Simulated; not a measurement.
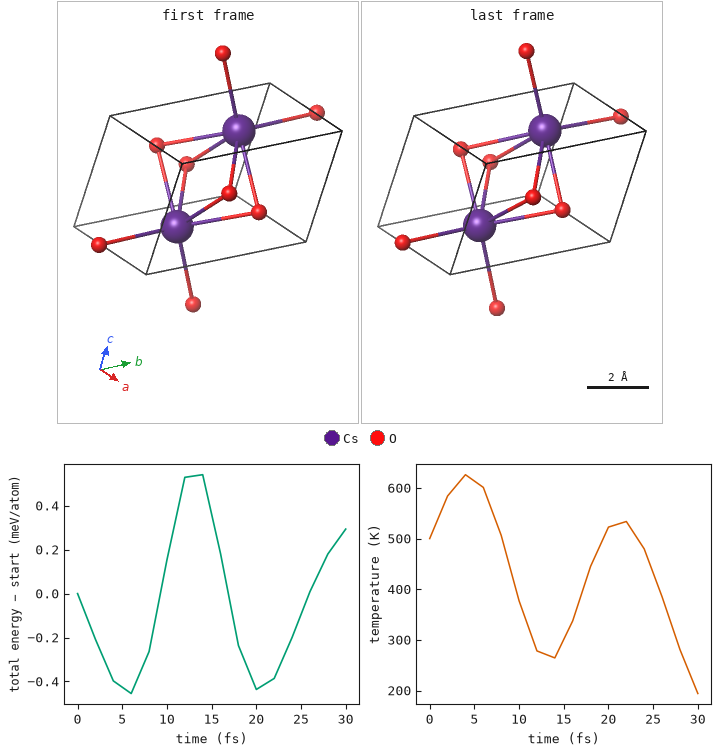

A Born-Oppenheimer molecular dynamics run of a 4-atom cell of CsO (set up in Immm), 30 fs long. Style: ball-and-stick. Shown: the reduced simulation cell, from a free direction. Bonds to atoms that aren't drawn are left out. Lengths and directions refer to the drawn axes.

Method: DFT, LDA, PAW with the program's default frozen-core files, scalar-relativistic. Run with plane-wave cutoff 420 eV; k-point mesh 4 × 5 × 5; Fermi-Dirac smearing 0.08 eV; constant energy (NVE); velocities drawn for 500 K; time step 2 fs.

**Check the integration.**

The total energy stays between −0.45 and 0.54 meV per atom of its start. A straight-line fit has a slope that amounts to +0.22 meV per atom over 30 fs (0.5 % of the mean kinetic energy), and the ripple about it is 2.5 % of the kinetic energy's fluctuation. With a drift under 2 % and a ripple under 7 %, the integration is accurate. The mean temperature in the second half is 397 K (standard deviation 113 K). The potential energy still changes at the end, so equilibrium isn't shown. The potential energy in the second half lies on average 9.9 meV per atom above the first frame. The mean pressure there is −2.6 GPa.

The run took 42 s on 2 threads of Intel(R) Xeon(R) 6975P-C (Granite Rapids), with other jobs on the host, peak memory 0.48 GiB.
